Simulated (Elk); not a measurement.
AlPt: single-point calculation (part 1 of 2)

AlPt (Pm-3m, 8 atoms in the cell), computed with DFT, LDA (Perdew-Wang), all-electron APW+lo, core hole, Dirac cores, scalar-relativistic bands, no spin polarisation (Elk 11.2.3 (patched build)).

The structure derives from a Materials Project entry. It belongs to a series of runs on one base structure; here: hole of 1 electron in 3d5/2 of atom 5 (Pt).

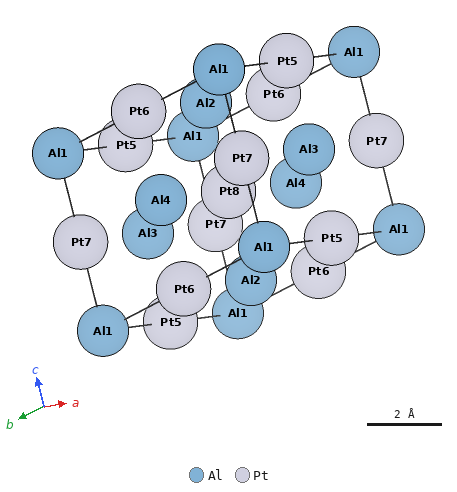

Fig. 1: The structure as given in the input (spheres-only view of the cell of the calculation, seen at an oblique angle; atoms are numbered from 1 in the order of the input). An atom can appear more than once, as a periodic image.

### Input file (elk.in)
```
tasks
  0

xctype
  3

rgkmax
  7.0

gmaxvr
  12.0

lmaxapw
  8

lmaxo
  6

lmaxi
  3

nrmtscf
  1.5

nempty
  5

epspot
  1e-06

epsengy
  1e-05

maxscl
  120

lradstp
  4

swidth
  0.003

sppath
  './'

avec
  -5.84217524168 5.84217524168 5.84217524168
  5.84217524168 -5.84217524168 5.84217524168
  5.84217524168 5.84217524168 -5.84217524168

atoms
  3
  'Al.in'
  4
  0.000000000000 0.000000000000 0.000000000000   0.000 0.000 0.000
  0.500000000000 0.500000000000 0.000000000000   0.000 0.000 0.000
  0.500000000000 0.000000000000 0.500000000000   0.000 0.000 0.000
  0.000000000000 0.500000000000 0.500000000000   0.000 0.000 0.000
  'Pt_h1.in'
  1
  0.500000000000 0.000000000000 0.000000000000   0.000 0.000 0.000
  'Pt.in'
  3
  0.000000000000 0.500000000000 0.000000000000   0.000 0.000 0.000
  0.000000000000 0.000000000000 0.500000000000   0.000 0.000 0.000
  0.500000000000 0.500000000000 0.500000000000   0.000 0.000 0.000

ngridk
  6 6 6
```

### Species file Al.in
```
 'Al'                                       : spsymb
 'aluminium'                                : spname
  -13.0000                                  : spzn
   49184.33496                              : spmass
  0.554700E-06    2.1100    55.3437    400    : rminsp, rmt, rmaxsp, nrmt
   6                                        : nstsp
   1   0   1   2.00000  T                   : nsp, lsp, ksp, occsp, spcore
   2   0   1   2.00000  T
   2   1   1   2.00000  F
   2   1   2   4.00000  F
   3   0   1   2.00000  F
   3   1   1   1.00000  F
   1                                        : apword
    0.1500   0  F                           : apwe0, apwdm, apwve
   0                                        : nlx
  4    : nlorb
   0   2                                    : lorbl, lorbord
    0.1500   0  F                           : lorbe0, lorbdm, lorbve
    0.1500   1  F
   1   2                                    : lorbl, lorbord
    0.1500   0  F                           : lorbe0, lorbdm, lorbve
    0.1500   1  F
   1   2                                    : lorbl, lorbord
    0.1500   0  F                           : lorbe0, lorbdm, lorbve
   -2.5562   0  T
   2   2
    0.3000   0  F
    0.3000   1  F
```

### Species file Pt.in
```
 'Pt'                                       : spsymb
 'platinum'                                 : spname
  -78.0000                                  : spzn
   355605.4401                              : spmass
  0.226455E-06    2.6900    42.0382    700    : rminsp, rmt, rmaxsp, nrmt
  22                                        : nstsp
   1   0   1   2.00000  T                   : nsp, lsp, ksp, occsp, spcore
   2   0   1   2.00000  T
   2   1   1   2.00000  T
   2   1   2   4.00000  T
   3   0   1   2.00000  T
   3   1   1   2.00000  T
   3   1   2   4.00000  T
   3   2   2   4.00000  T
   3   2   3   6.00000  T
   4   0   1   2.00000  T
   4   1   1   2.00000  T
   4   1   2   4.00000  T
   4   2   2   4.00000  T
   4   2   3   6.00000  T
   4   3   3   6.00000  F
   4   3   4   8.00000  F
   5   0   1   2.00000  T
   5   1   1   2.00000  F
   5   1   2   4.00000  F
   5   2   2   4.00000  F
   5   2   3   5.00000  F
   6   0   1   1.00000  F
   1                                        : apword
    0.1500   0  F                           : apwe0, apwdm, apwve
   0                                        : nlx
   7                                        : nlorb
   0   2                                    : lorbl, lorbord
    0.1500   0  F                           : lorbe0, lorbdm, lorbve
    0.1500   1  F
   1   2                                    : lorbl, lorbord
    0.1500   0  F                           : lorbe0, lorbdm, lorbve
    0.1500   1  F
   2   2                                    : lorbl, lorbord
    0.1500   0  F                           : lorbe0, lorbdm, lorbve
    0.1500   1  F
   3   2                                    : lorbl, lorbord
    0.1500   0  F                           : lorbe0, lorbdm, lorbve
    0.1500   1  F
   3   2                                    : lorbl, lorbord
    0.1500   0  F                           : lorbe0, lorbdm, lorbve
   -2.5235   0  T
   1   2                                    : lorbl, lorbord
    0.1500   0  F                           : lorbe0, lorbdm, lorbve
   -1.9151   0  T
   2   2                                    : lorbl, lorbord
    0.1500   0  F                           : lorbe0, lorbdm, lorbve
   -0.2143   0  T
```

Machine: 2 threads of Intel Xeon @ 2.90GHz (Ice Lake), 32 GiB of memory available, shared host.

Launched with:
```bash
OMP_NUM_THREADS=2 elk
```

### Standard output
```
┌─────────────────────────────────┐
│ Elk code version 11.2.3 started │
└─────────────────────────────────┘

┌──────────────────┐
│ Current task : 0 │
└──────────────────┘

Info(findsymcrys): atomic basis shift (lattice) :
  0.5000000000       0.000000000       0.000000000
See GEOMETRY.OUT for new atomic positions

Warning(gndstate): core states of species 1 leak from the muffin-tin :   0.7958077320E-03

Warning(gndstate): core states of species 2 leak from the muffin-tin :   0.2123766732E-03

Warning(gndstate): core states of species 3 leak from the muffin-tin :   0.2882310502E-03

┌──────────────────┐
│ Elk code stopped │
└──────────────────┘
```

### INFO.OUT (set-up, first and last loops)
```
┌─────────────────────────┐
│ Elk code version 11.2.3 │
└─────────────────────────┘

All units are atomic (Hartree, Bohr, etc.)

┌─────────────────────────────────────────────────┐
│ Ground-state run starting from atomic densities │
└─────────────────────────────────────────────────┘

Lattice vectors :
  -5.842175242       5.842175242       5.842175242
   5.842175242      -5.842175242       5.842175242
   5.842175242       5.842175242      -5.842175242

Reciprocal lattice vectors :
  0.2334491711E-17  0.5377436526      0.5377436526
  0.5377436526      0.2334491711E-17  0.5377436526
  0.5377436526      0.5377436526      0.2334491711E-17

Unit cell volume      :    797.5974027
Brillouin zone volume :   0.3109967668

Muffin-tin inner radius fraction :   0.1000000000E-01

Nuclei treated as point charges

Species : 1 (Al)
 parameters loaded from : Al.in
 name : aluminium
 nuclear charge    :   -13.00000000
 electronic charge :    13.00000000
 atomic mass :    49184.33496
 muffin-tin radius :    2.110000000
 number of radial points in muffin-tin :    597
 inner part over the whole radius :   0.9109656800E-02
 number on inner part of muffin-tin    :    417
 approximate nuclear radius :   0.5839653600E-04
 number of mesh points to nuclear radius :    195
 atomic positions (lattice), magnetic fields (Cartesian) :
  1 :   0.50000000  0.00000000  0.00000000    0.00000000  0.00000000  0.00000000
  2 :   0.00000000  0.50000000  0.00000000    0.00000000  0.00000000  0.00000000
  3 :   0.00000000  0.00000000  0.50000000    0.00000000  0.00000000  0.00000000
  4 :   0.50000000  0.50000000  0.50000000    0.00000000  0.00000000  0.00000000

Species : 2 (Pt_h1)
 parameters loaded from : Pt_h1.in
 name : platinum
 nuclear charge    :   -78.00000000
 electronic charge :    78.00000000
 atomic mass :    355605.4401
 muffin-tin radius :    2.690000000
 number of radial points in muffin-tin :   1049
 inner part over the whole radius :   0.9543809478E-02
 number on inner part of muffin-tin    :    757
 approximate nuclear radius :   0.1029052813E-03
 number of mesh points to nuclear radius :    411
 atomic positions (lattice), magnetic fields (Cartesian) :
  1 :   0.00000000  0.00000000  0.00000000    0.00000000  0.00000000  0.00000000

Species : 3 (Pt)
 parameters loaded from : Pt.in
 name : platinum
 nuclear charge    :   -78.00000000
 electronic charge :    78.00000000
 atomic mass :    355605.4401
 muffin-tin radius :    2.690000000
 number of radial points in muffin-tin :   1049
 inner part over the whole radius :   0.9543809478E-02
 number on inner part of muffin-tin    :    757
 approximate nuclear radius :   0.1029052813E-03
 number of mesh points to nuclear radius :    411
 atomic positions (lattice), magnetic fields (Cartesian) :
  1 :   0.50000000  0.50000000  0.00000000    0.00000000  0.00000000  0.00000000
  2 :   0.50000000  0.00000000  0.50000000    0.00000000  0.00000000  0.00000000
  3 :   0.00000000  0.50000000  0.50000000    0.00000000  0.00000000  0.00000000

Total number of atoms per unit cell :    8
Total muffin-tin volume :    483.5378563
 ratio of muffin-tin to unit cell volume :   0.6062430176

Spin treatment :
 spin-unpolarised

Number of Bravais lattice symmetries :   48
Number of crystal symmetries         :   48
Crystal has inversion symmetry
Real symmetric eigensolver will be used

k-point grid :      6     6     6
k-point offset :    0.000000000       0.000000000       0.000000000
k-point set is reduced with full crystal symmetry group
Total number of k-points :       16

Muffin-tin radius times maximum |G+k| :    7.000000000
 using average radius
Maximum |G+k| for APW functions       :    2.916666667
Maximum (1/2)|G+k|²                   :    4.253472222
Maximum |G| for potential and density :    12.00000000
Constant for pseudocharge density :    8
 order of it for each species :   15  15  15
 order of it for pair densities of each species (exact exchange by exxq0 0: 15) :    6  12  12
Radial integration step length :    4

G-vector grid sizes :     40    40    40
Number of G-vectors :    23215

Maximum angular momentum used for
 APW functions            :    8
 outer part of muffin-tin :    6
 inner part of muffin-tin :    3

Total nuclear charge    :   -364.0000000
Total core charge       :    207.0000000
Total valence charge    :    157.0000000
Total excess charge     :    0.000000000
Total electronic charge :    364.0000000

Effective Wigner radius, rₛ :   0.8057455445

Number of empty states         :     40
Total number of valence states :    119
Total number of core states    :    208

Third-order local-orbitals added for an l without core states : T
Total number of local-orbitals :    232

Exchange-correlation functional :      3     0     0
 Perdew-Wang/Ceperley-Alder, Phys. Rev. B 45, 13244 (1992)
 gradient requirement :    0
 local density approximation (LDA)

Smearing type :    3
 Fermi-Dirac
Smearing width :   0.3000000000E-02
Effective electronic temperature (K) :    947.3250744

Mixing type :    3
 Broyden mixing, J. Phys. A: Math. Gen. 17, L317 (1984)

Kohn-Sham potential initialised from atomic data

┌──────────────────────────────┐
│ Self-consistent loop started │
└──────────────────────────────┘

┌─────────────────┐
│ Loop number : 1 │
└─────────────────┘

Energies :
 Fermi                       :     0.25323628380021
 sum of occupied eigenvalues :     -45849.387484253
 electron kinetic            :      85224.263597140
 core electron kinetic       :      81644.138486482
 Coulomb                     :     -158407.72278399
 Coulomb potential           :     -129205.53085292
 nuclear-nuclear             :     -6630.3890157454
 electron-nuclear            :     -174490.24619617
 Hartree                     :      22712.912427929
 Madelung                    :     -93804.957357530
 xc potential                :     -1868.1202284721
 exchange                    :     -1417.1476651640
 correlation                 :     -36.536132580366
 electron entropic           :    -0.28399382153020E-02
 total energy                :     -74637.145824533
```

Run time: the Elk run behind this (8 atoms in its input) needed 45 s on 2 threads of Intel Xeon Platinum 8375C (Ice Lake). The machine was shared with other jobs.
